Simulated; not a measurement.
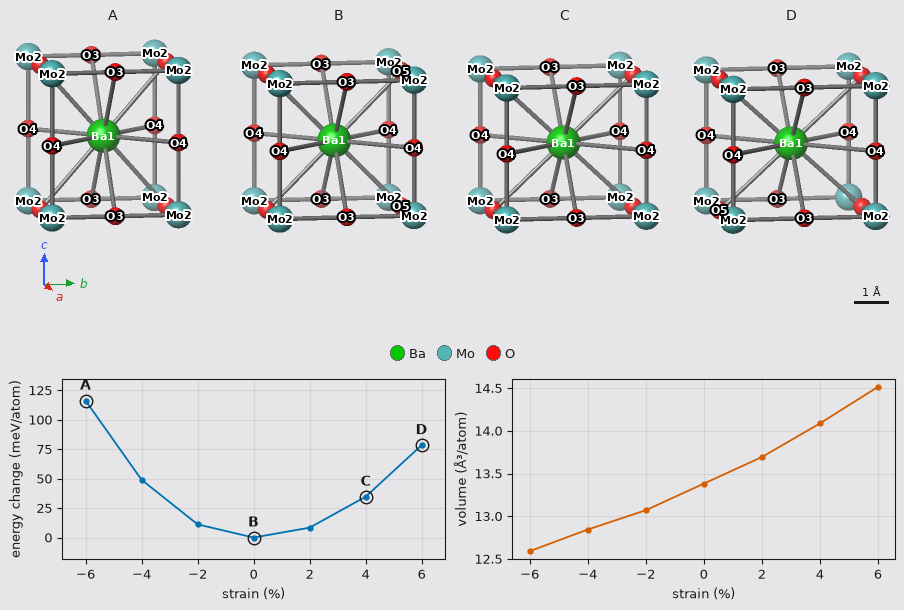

Members of a series of calculations on solid BaMoO$_{3}$ (set up in Pm-3m), marked on the first curve. Style: ball-and-stick. Shown: the cell of the calculation, slightly off an axis.

Theory: DFT PBE, scalar-relativistic, plane waves, PAW. Set-up: plane-wave cutoff 420 eV; k-point mesh 10 × 10 × 10; occupations gaussian; smearing width 0.1 eV; no spin polarisation.

### Describe the series.

Biaxial strain in the a–b plane, c and atoms relaxed. A (strain −6.0 %): energy change 116 meV/atom, volume 12.59 Å³ per atom. B (strain 0.0 %): energy change 0.0 meV/atom, volume 13.38 Å³ per atom. C (strain 4.0 %): energy change 34.6 meV/atom, volume 14.09 Å³ per atom. D (strain 6.0 %): energy change 78.4 meV/atom, volume 14.51 Å³ per atom. The rest compares A with D. Cell: a = b 3.816 → 4.303 Å (+12.8 %), c 4.323 → 3.919 Å (−9.3 %). Volume +15.3 %. Near-neighbour distances before and after: Ba–O 2.698 → 3.043 Å, Mo–O 1.908 → 2.152 Å, Mo–O 2.161 → 1.959 Å.

Time and hardware: 7 of the runs behind this (inputs of 5 atoms) took 9.2 s to 1.8 min of wall time each (median 75 s), on one thread of AMD EPYC 7R43 (Zen 3) or Intel Xeon Platinum 8259CL (Skylake/Cascade Lake). The hosts were shared with other jobs. The program was a development build.
